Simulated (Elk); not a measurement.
Program: Elk.

```
tasks
  0
  110
  115

xctype
  100 208 12

rgkmax
  5.5

gmaxvr
  18

lmaxapw
  8

lmaxo
  7

lmaxi
  2

nrmtscf
  2

nempty
  12

epspot
  1e-06

epsengy
  0.0001

maxscl
  60

swidth
  0.004

stype
  1

lradstp
  4

mixtype
  3

hmaxvr
  6

nxlo
  1

nxoapwlo
  1

tforce
  .true.

sppath
  './'

avec
  8.04500637003 0.00000000000 0.00000000000
  0.00000000000 8.04500637003 0.00000000000
  0.00000000000 0.00000000000 8.04500637003

atoms
  2
  'Cs.in'
  1
  0.000000000000 0.000000000000 0.000000000000   0.000 0.000 0.000
  'Br.in'
  1
  0.500000000000 0.500000000000 0.500000000000   0.000 0.000 0.000

ngridk
  5 5 5
```

Command:
```bash
OMP_NUM_THREADS=1 elk
```

**Will this run converge, and how?**

It did not converge: it stopped after 60 loops. The potential change stalls around 0.7 from about step 11 on.

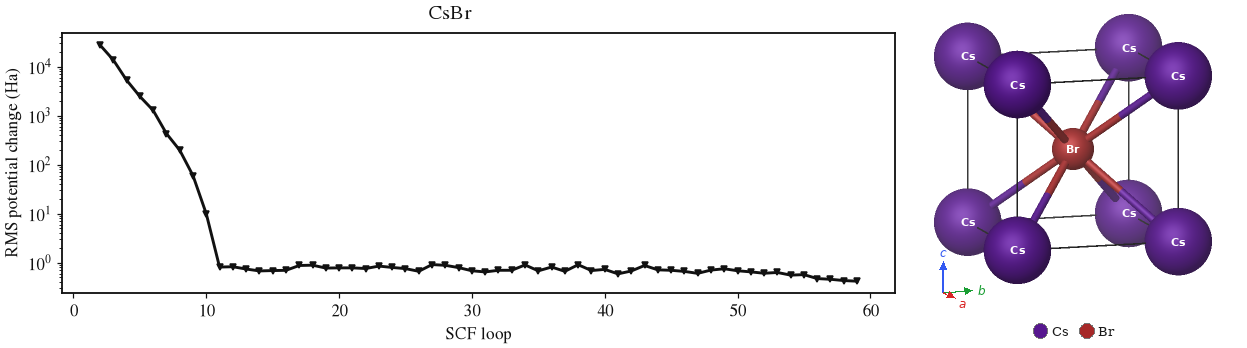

Beside the plot: the structure in its conventional cell.

SCF loops of a calculation: RMS potential change. The target for the potential change is 10⁻⁶ Ha, and the program also tests an averaged energy change.

The Elk run behind this (2 atoms in its input) lasted 73 s of wall time on one thread (processor not recorded).
